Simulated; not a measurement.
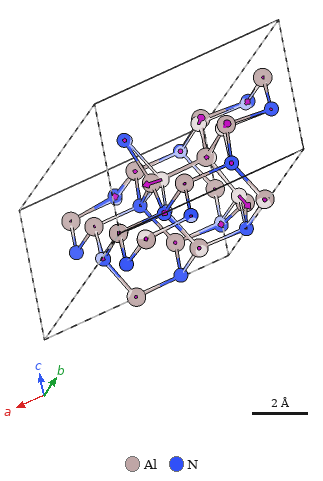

A relaxation of a defect cell of composition Al₁₇N₁₅. The starting structure is drawn faded, the final one solid; purple arrows show the displacements, 2 times their true length.

Style: ball-and-stick. Shown: the cell of the calculation (origin shifted), from a free direction.

Case: Al on a N site (c), charge +0, atoms relaxed at the host's cell.

These are results of DFT PBE, scalar-relativistic, plane waves, PAW, not measurements. Set-up: plane-wave cutoff 420 eV; k-point mesh 2 × 2 × 2; occupations gaussian; smearing width 0.01 eV; mesh shifted by (0.5, 0.5, 0.5); no spin polarisation; atoms relaxed in a fixed cell; force threshold 0.025 eV/Å; at most 45 steps.

Which element moves most?

Answer. Aluminium: up to 0.43 Å, against 0.17 Å for nitrogen.

What did the optimiser do to the structure, and how much energy did it gain?

Answer. An Al atom moves most: 0.43 Å roughly along [3 1 0]. By element the largest moves are Al 0.43 Å, N 0.17 Å. The cell doesn't change. Among the contacts that change: Al–Al 1.834 → 2.295 Å, Al–Al 1.904 → 2.293 Å, Al–Al 1.963 → 2.294 Å, Al–N 1.996 → 1.887 Å. Among the angles between lasting bonds that change: Al–Al–N 111.5° → 97.0°, Al–Al–N 110.9° → 97.3°, Al–Al–N 116.3° → 103.8°. After 9 accepted moves (11 points after the start) the energy has fallen by 7.463 eV per cell of the calculation. Largest force component: 8.8 eV/Å at the start, 0.0051 eV/Å at the end. The line search rejected the trial steps at points 5, 9 of the run, counted from 0.

Limits of the set-up: the k-point mesh may be coarse for a cell with partly filled bands; the periodic images lie only 7.6 Å apart, so the values are limited by the cell's size.

Time and hardware: the PBE relaxation behind this (32 atoms in its input) took 77 s on 4 threads of Arm Neoverse V1, with a peak memory of 0.89 GiB. The command was `dft run input.yaml --threads 4 --pin off --max-ram 10240MiB --backend cpu --events-out ev --progress --plain --runs-dir out`. The machine was shared, and the program was a development build.
